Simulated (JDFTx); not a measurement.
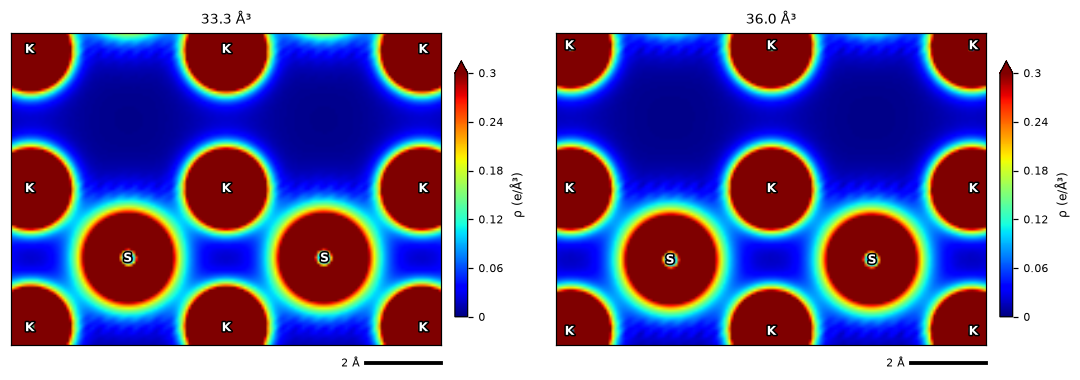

K2S. The valence electron density of cells scaled evenly to different volumes (given per atom above each panel), on the (11̄0) plane of each (indices in the axes of the cell below), at one length scale and on one colour scale.

A structure from a database of computed crystals, not necessarily the ambient phase.

These are results of JDFTx 1.7.0 (patched build), Kohn-Sham DFT of a periodic cell, PBEsol, PseudoDojo-SR-PBEsol-0.4.1-standard, not measurements.

In a pseudopotential calculation such maps are meaningful between the atoms, not at the nuclei.

The largest cell:

```
CELL_PARAMETERS angstrom
0.00000 3.77964 3.77964
3.77964 0.00000 3.77964
3.77964 3.77964 0.00000
ATOMIC_POSITIONS crystal
K 0.25000 0.25000 0.25000
K 0.75000 0.75000 0.75000
S 0.00000 0.00000 0.00000
```

| volume (Å³/atom) | K–S contact in the plane (Å) | ρ at its midpoint (e/Å³) | pressure (GPa) | gap on the mesh (eV) | 
| --- | --- | --- | --- | --- |
| 33.28 | 3.189 | 0.111 | −0.2 | 2.32 | 
| 35.32 | 3.253 | ? | ? | ? | 
| 36.00 | 3.273 | 0.097 | −1.5 | 2.14 | 

Estimate the missing row, and compare with the calculation.

Answer. Over the known rows ln ρ falls by 1.60 per Å of K–S distance (the line through the two), which gives 0.100 e/Å³ at 3.253 Å; the calculation gives 0.101 e/Å³. For the pressure, a straight line in volume between the neighbouring rows gives −1.2 GPa; the calculation gives −1.2. For the gap on the mesh, a straight line in volume between the neighbouring rows gives 2.19 eV; the calculation gives 2.18.

Run times: 3 timed runs behind this (PBEsol equation of state; inputs of 3 atoms) took 90 s to 1.8 min of wall time each, on one thread of Intel Xeon 6975P-C (Granite Rapids). Launch command: `jdftx -c 1 -i K2S.in -o K2S.out`. The hosts were shared with other jobs, which can slow a run.
